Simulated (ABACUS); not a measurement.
# W: geometry relaxation (part 2 of 2)

W (Im-3m, 1 atom in the cell); Kohn-Sham DFT of a periodic cell, SOGGA, SSSP 1.3 efficiency PBE, no spin polarisation (ABACUS 3.10.1); cutoff 748.31 eV, 10×10×10 k-mesh, fermi-dirac of 0.05 eV. The structure derives from an entry of the Crystallography Open Database.

Geometry of the input (Å; fractional positions):
```
-1.5823  1.5823  1.5823
1.5823  -1.5823  1.5823
1.5823  1.5823  -1.5823
W  0.0000  0.0000  0.0000
```

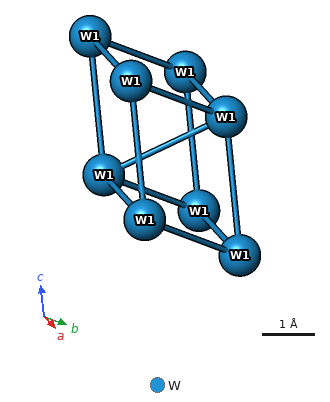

**Figure 1.** The geometry at step 2 of the log (ball-and-stick view of the cell of the calculation, seen slightly off an axis; atoms are numbered from 1 in the order of the input).

**Log, continued**
```
----------------------------------------------------------
 E_KohnSham     -158.6502981115      -2158.5480437157
 E_Harris       -158.6507510068      -2158.5542056718
 E_Fermi        1.6690036407         22.7079594958
----------------------------------------------------------

 PW ALGORITHM --------------- ION=   1  ELEC=   6--------------------------------

 Density error is 3.88938261253e-09
                          Error Threshold = 1.31092789989e-10
----------------------------------------------------------
     Energy           Rydberg                 eV
----------------------------------------------------------
 E_KohnSham     -158.6502981120      -2158.5480437220
 E_KS(sigma->0) -158.6501436433      -2158.5459420680
 E_Harris       -158.6499437003      -2158.5432217029
 E_band         -6.0178888391        -81.8775781424
 E_one_elec     -14.1723190851       -192.8242934311
 E_Hartree      15.5371750841        211.3941119668
 E_xc           -40.7435472880       -554.3443998495
 E_Ewald        -119.2712978857      -1622.7692591002
 E_entropy(-TS) -0.0003089373        -0.0042033080
 E_descf        0.0000000000         0.0000000000
 E_exx          0.0000000000         0.0000000000
 E_Fermi        1.6689827641         22.7076754551
----------------------------------------------------------

 charge density convergence is achieved
 final etot is -2158.5480437 eV
 EFERMI = 22.707675455 eV

 STATE ENERGY(eV) AND OCCUPATIONS    NSPIN == 1
[... levels at 12 further k points ...]

------------------------------------------------------------------------------------------
 TOTAL-FORCE (eV/Angstrom)
------------------------------------------------------------------------------------------
                        W1         0.0000000000         0.0000000000         0.0000000000
------------------------------------------------------------------------------------------

----------------------------------------------------------------
 TOTAL-STRESS (KBAR)
----------------------------------------------------------------
       -42.0868461750         0.0000000000         0.0000000000
        -0.0000000000       -42.0868461750        -0.0000000000
        -0.0000000000         0.0000000000       -42.0868461750
----------------------------------------------------------------
 TOTAL-PRESSURE: -42.086846 KBAR

 Largest gradient in force is 0.000000 eV/A.
 Threshold is 0.020000 eV/A.

 Largest gradient in stress is 42.086846 kbar.
 Threshold is 0.500000 kbar.

 Relaxation is not converged yet!
DIRECT COORDINATES
    atom                   x                   y                   z     mag                  vx                  vy                  vz
taud_W1            0.0000000000        0.0000000000        0.0000000000  0.0000        0.0000000000        0.0000000000        0.0000000000

                          Volume (Bohr^3) = 100.404885
                             Volume (A^3) = 14.878451

 Lattice vectors: (Cartesian coordinate: in unit of a_0)
            -1.549409           +1.549409           +1.549409
            +1.549409           -1.549409           +1.549409
            +1.549409           +1.549409           -1.549409
 Reciprocal vectors: (Cartesian coordinate: in unit of 2 pi/a_0)
            +0.000000           +0.322704           +0.322704
            +0.322704           +0.000000           +0.322704
            +0.322704           +0.322704           +0.000000

 -------------------------------------------
 STEP OF RELAXATION : 2
 -------------------------------------------

[... set-up of the moved cell ...]

 PW ALGORITHM --------------- ION=   2  ELEC=   1--------------------------------
 Notice: Threshold on eigenvalues was too large.
 hsover_error=0.140000 > DRHO=0.000422
 Origin diag ethr = 0.010000
 New diag ethr = 0.000003

 Density error is 0.000189057570
                          Error Threshold = 0.000003015168
----------------------------------------------------------
     Energy           Rydberg                 eV
----------------------------------------------------------
 E_KohnSham     -158.6473033647      -2158.5072980944
 E_Harris       -158.5728840384      -2157.4947712150
 E_Fermi        1.7873209161         24.3177486135
----------------------------------------------------------

[... 2 further cycles ...]
 PW ALGORITHM --------------- ION=   2  ELEC=   4--------------------------------

 Density error is 0.000000000311
                          Error Threshold = 0.000000001051
----------------------------------------------------------
     Energy           Rydberg                 eV
----------------------------------------------------------
 E_KohnSham     -158.6473423115      -2158.5078279936
 E_KS(sigma->0) -158.6472099260      -2158.5060267958
 E_Harris       -158.6472567574      -2158.5066639698
 E_band         -4.3644472096        -59.3813506705
 E_one_elec     -10.6749709102       -145.2404303631
 E_Hartree      14.6812290082        199.7483681550
 E_xc           -40.8466740022       -555.7475107789
 E_Ewald        -121.8066616363      -1657.2646526111
 E_entropy(-TS) -0.0002647711        -0.0036023955
 E_descf        0.0000000000         0.0000000000
 E_exx          0.0000000000         0.0000000000
 E_Fermi        1.7895913196         24.3486390378
----------------------------------------------------------

 charge density convergence is achieved
 final etot is -2158.50782799357 eV
 EFERMI = 24.34863903784 eV

 STATE ENERGY(eV) AND OCCUPATIONS    NSPIN == 1
[... levels at 12 further k points ...]

------------------------------------------------------------------------------------------
 TOTAL-FORCE (eV/Angstrom)
------------------------------------------------------------------------------------------
                        W1         0.0000000000         0.0000000000         0.0000000000
------------------------------------------------------------------------------------------

----------------------------------------------------------------
 TOTAL-STRESS (KBAR)
----------------------------------------------------------------
       187.6524212978        -0.0000000000        -0.0000000000
        -0.0000000000       187.6524212978         0.0000000000
         0.0000000000         0.0000000000       187.6524212978
----------------------------------------------------------------
 TOTAL-PRESSURE: 187.652421 KBAR

 Largest gradient in force is 0.000000 eV/A.
 Threshold is 0.020000 eV/A.

 Largest gradient in stress is 187.652421 kbar.
 Threshold is 0.500000 kbar.

 Relaxation is not converged yet!
DIRECT COORDINATES
    atom                   x                   y                   z     mag                  vx                  vy                  vz
taud_W1            0.0000000000        0.0000000000        0.0000000000  0.0000        0.0000000000        0.0000000000        0.0000000000

                          Volume (Bohr^3) = 105.605732
                             Volume (A^3) = 15.649136

 Lattice vectors: (Cartesian coordinate: in unit of a_0)
            -1.575712           +1.575712           +1.575712
            +1.575712           -1.575712           +1.575712
            +1.575712           +1.575712           -1.575712
 Reciprocal vectors: (Cartesian coordinate: in unit of 2 pi/a_0)
            +0.000000           +0.317317           +0.317317
            +0.317317           +0.000000           +0.317317
            +0.317317           +0.317317           +0.000000

 -------------------------------------------
 STEP OF RELAXATION : 3
 -------------------------------------------

[... set-up of the moved cell ...]

 PW ALGORITHM --------------- ION=   3  ELEC=   1--------------------------------
 Notice: Threshold on eigenvalues was too large.
 hsover_error=0.140000 > DRHO=0.000919
 Origin diag ethr = 0.010000
 New diag ethr = 0.000007

 Density error is 0.000623913271
                          Error Threshold = 0.000006566979
----------------------------------------------------------
     Energy           Rydberg                 eV
----------------------------------------------------------
 E_KohnSham     -158.6503643850      -2158.5489454127
 E_Harris       -158.7909030418      -2160.4610719347
 E_Fermi        1.6968800994         23.0872381746
----------------------------------------------------------

[... 2 further cycles ...]
 PW ALGORITHM --------------- ION=   3  ELEC=   4--------------------------------

 Density error is 0.000000000899
                          Error Threshold = 0.000000003702
----------------------------------------------------------
     Energy           Rydberg                 eV
----------------------------------------------------------
 E_KohnSham     -158.6504977105      -2158.5507593989
 E_KS(sigma->0) -158.6503478521      -2158.5487204706
 E_Harris       -158.6506367445      -2158.5526510536
 E_band         -5.6939329384        -77.4699319916
 E_one_elec     -13.4777208503       -183.3737996177
 E_Hartree      15.3643357577        209.0425122893
 E_xc           -40.7634736276       -554.6155116087
 E_Ewald        -119.7733392734      -1629.5998826052
 E_entropy(-TS) -0.0002997168        -0.0040778566
 E_descf        0.0000000000         0.0000000000
 E_exx          0.0000000000         0.0000000000
 E_Fermi        1.6926496928         23.0296805406
----------------------------------------------------------

 charge density convergence is achieved
 final etot is -2158.55075939892 eV
 EFERMI = 23.02968054062 eV

 STATE ENERGY(eV) AND OCCUPATIONS    NSPIN == 1
[... levels at 12 further k points ...]

------------------------------------------------------------------------------------------
 TOTAL-FORCE (eV/Angstrom)
------------------------------------------------------------------------------------------
                        W1         0.0000000000         0.0000000000         0.0000000000
------------------------------------------------------------------------------------------

----------------------------------------------------------------
 TOTAL-STRESS (KBAR)
----------------------------------------------------------------
        -1.1250836574        -0.0000000000        -0.0000000000
         0.0000000000        -1.1250836574         0.0000000000
         0.0000000000         0.0000000000        -1.1250836574
----------------------------------------------------------------
 TOTAL-PRESSURE: -1.125084 KBAR

 Largest gradient in force is 0.000000 eV/A.
 Threshold is 0.020000 eV/A.

 Largest gradient in stress is 1.125084 kbar.
 Threshold is 0.500000 kbar.

 Relaxation is not converged yet!
DIRECT COORDINATES
    atom                   x                   y                   z     mag                  vx                  vy                  vz
taud_W1            0.0000000000        0.0000000000        0.0000000000  0.0000        0.0000000000        0.0000000000        0.0000000000

                          Volume (Bohr^3) = 105.572594
                             Volume (A^3) = 15.644226

 Lattice vectors: (Cartesian coordinate: in unit of a_0)
            -1.575548           +1.575548           +1.575548
            +1.575548           -1.575548           +1.575548
            +1.575548           +1.575548           -1.575548
 Reciprocal vectors: (Cartesian coordinate: in unit of 2 pi/a_0)
            +0.000000           +0.317350           +0.317350
            +0.317350           +0.000000           +0.317350
            +0.317350           +0.317350           +0.000000

 -------------------------------------------
 STEP OF RELAXATION : 4
 -------------------------------------------

[... set-up of the moved cell ...]

 PW ALGORITHM --------------- ION=   4  ELEC=   1--------------------------------
 Notice: Threshold on eigenvalues was too large.
 hsover_error=0.140000 > DRHO=0.000123
 Origin diag ethr = 0.010000
 New diag ethr = 0.000001

 Density error is 0.000123898693
                          Error Threshold = 0.000000881835
----------------------------------------------------------
     Energy           Rydberg                 eV
----------------------------------------------------------
 E_KohnSham     -158.6504727842      -2158.5504202591
 E_Harris       -158.5881915030      -2157.7030399562
 E_Fermi        1.6913219222         23.0116152938
----------------------------------------------------------

[... 2 further cycles ...]
 PW ALGORITHM --------------- ION=   4  ELEC=   4--------------------------------

 Density error is 0.000000000159
                          Error Threshold = 0.000000000701
----------------------------------------------------------
     Energy           Rydberg                 eV
----------------------------------------------------------
 E_KohnSham     -158.6504978336      -2158.5507610735
 E_KS(sigma->0) -158.6503480824      -2158.5487236043
 E_Harris       -158.6504369114      -2158.5499321843
 E_band         -5.6860200654        -77.3622718315
 E_one_elec     -13.4604634409       -183.1390005163
 E_Hartree      15.3601370459        208.9853858854
 E_xc           -40.7640020026       -554.6227005181
 E_Ewald        -119.7858699338      -1629.7703709861
 E_entropy(-TS) -0.0002995023        -0.0040749383
 E_descf        0.0000000000         0.0000000000
 E_exx          0.0000000000         0.0000000000
 E_Fermi        1.6932347934         23.0376412423
----------------------------------------------------------

 charge density convergence is achieved
 final etot is -2158.55076107348 eV
 EFERMI = 23.03764124231 eV

 STATE ENERGY(eV) AND OCCUPATIONS    NSPIN == 1
 1/12 kpoint (Cartesian) = 0.00000 0.00000 0.00000 (683 pws)
       1     -51.113191       0.002000
       2     -14.711526       0.002000
       3     -14.711526       0.002000
       4     -14.711526       0.002000
       5      13.109635       0.002000
       6      21.639864       0.002000
       7      21.639864       0.002000
       8      21.639864       0.002000
       9      25.167944       0.000000
      10      25.167944       0.000000
      11      49.903598       0.000000

 2/12 kpoint (Cartesian) = 0.03173 -0.03173 0.00000 (724 pws)
       1     -51.099569       0.024000
       2     -14.851869       0.024000
       3     -14.755158       0.024000
       4     -14.712327       0.024000
       5      13.594509       0.024000
       6      21.349195       0.024000
       7      21.554758       0.024000
       8      22.117363       0.024000
       9      24.755609       0.000000
      10      25.176309       0.000000
      11      38.497427       0.000000

 3/12 kpoint (Cartesian) = 0.06347 -0.06347 0.00000 (728 pws)
       1     -51.063748       0.024000
       2     -15.207640       0.024000
       3     -14.867615       0.024000
       4     -14.714390       0.024000
       5      14.849998       0.024000
       6      20.668819       0.024000
       7      21.161941       0.024000
       8      23.496453       0.000002
       9      24.430044       0.000000
      10      25.264653       0.000000
      11      38.117430       0.000000

 4/12 kpoint (Cartesian) = 0.09520 -0.09520 0.00000 (738 pws)
       1     -51.019218       0.024000
       2     -15.626649       0.024000
       3     -15.003386       0.024000
       4     -14.717023       0.024000
       5      16.130037       0.024000
       6      19.945883       0.024000
       7      21.093209       0.024000
       8      24.767324       0.000000
       9      25.522201       0.000000
      10      25.595320       0.000000
      11      36.782186       0.000000

 5/12 kpoint (Cartesian) = 0.12694 -0.12694 0.00000 (744 pws)
       1     -50.982983       0.024000
       2     -15.950817       0.024000
       3     -15.110739       0.024000
       4     -14.719223       0.024000
       5      16.512776       0.024000
       6      19.429712       0.024000
       7      22.381565       0.024000
       8      25.159299       0.000000
       9      25.891598       0.000000
      10      27.950022       0.000000
      11      35.047686       0.000000

 6/12 kpoint (Cartesian) = 0.15867 0.15867 0.31735 (746 pws)
       1     -50.969092       0.012000
       2     -16.071464       0.012000
       3     -15.151176       0.012000
       4     -14.720087       0.012000
       5      16.484284       0.012000
       6      19.245431       0.012000
       7      23.565228       0.000000
       8      25.081864       0.000000
       9      26.088505       0.000000
      10      29.218143       0.000000
      11      34.194262       0.000000

[... levels at 6 further k points ...]

------------------------------------------------------------------------------------------
 TOTAL-FORCE (eV/Angstrom)
------------------------------------------------------------------------------------------
                        W1         0.0000000000         0.0000000000         0.0000000000
------------------------------------------------------------------------------------------

----------------------------------------------------------------
 TOTAL-STRESS (KBAR)
----------------------------------------------------------------
         0.0219321227         0.0000000000        -0.0000000000
        -0.0000000000         0.0219321227         0.0000000000
         0.0000000000         0.0000000000         0.0219321227
----------------------------------------------------------------
 TOTAL-PRESSURE: 0.021932 KBAR

 Largest gradient in force is 0.000000 eV/A.
 Threshold is 0.020000 eV/A.

 Largest gradient in stress is 0.021932 kbar.
 Threshold is 0.500000 kbar.

 Relaxation is converged!

 --------------------------------------------
 !FINAL_ETOT_IS -2158.5507610734766786 eV
 --------------------------------------------
```

**Trajectory as extended XYZ (Å, eV, eV/Å), 4 frames, from step=0 to step=3**
```
1
Lattice="-1.5823 1.5823 1.5823 1.5823 -1.5823 1.5823 1.5823 1.5823 -1.5823" Properties=species:S:1:pos:R:3:forces:R:3 step=0 energy=-2158.54804 pressure_GPa=-4.21
W     0.0000    0.0000    0.0000    0.0000   0.0000   0.0000
1
Lattice="-1.5494 1.5494 1.5494 1.5494 -1.5494 1.5494 1.5494 1.5494 -1.5494" Properties=species:S:1:pos:R:3:forces:R:3 step=1 energy=-2158.50783 pressure_GPa=18.77
W     0.0000    0.0000    0.0000    0.0000   0.0000   0.0000
1
Lattice="-1.5757 1.5757 1.5757 1.5757 -1.5757 1.5757 1.5757 1.5757 -1.5757" Properties=species:S:1:pos:R:3:forces:R:3 step=2 energy=-2158.55076 pressure_GPa=-0.11
W     0.0000    0.0000    0.0000    0.0000   0.0000   0.0000
1
Lattice="-1.5755 1.5755 1.5755 1.5755 -1.5755 1.5755 1.5755 1.5755 -1.5755" Properties=species:S:1:pos:R:3:forces:R:3 step=3 energy=-2158.55076 pressure_GPa=0.00
W     0.0000    0.0000    0.0000    0.0000   0.0000   0.0000
```

Launch command: `OMP_NUM_THREADS=1 mpirun -np 4 abacus > log`.
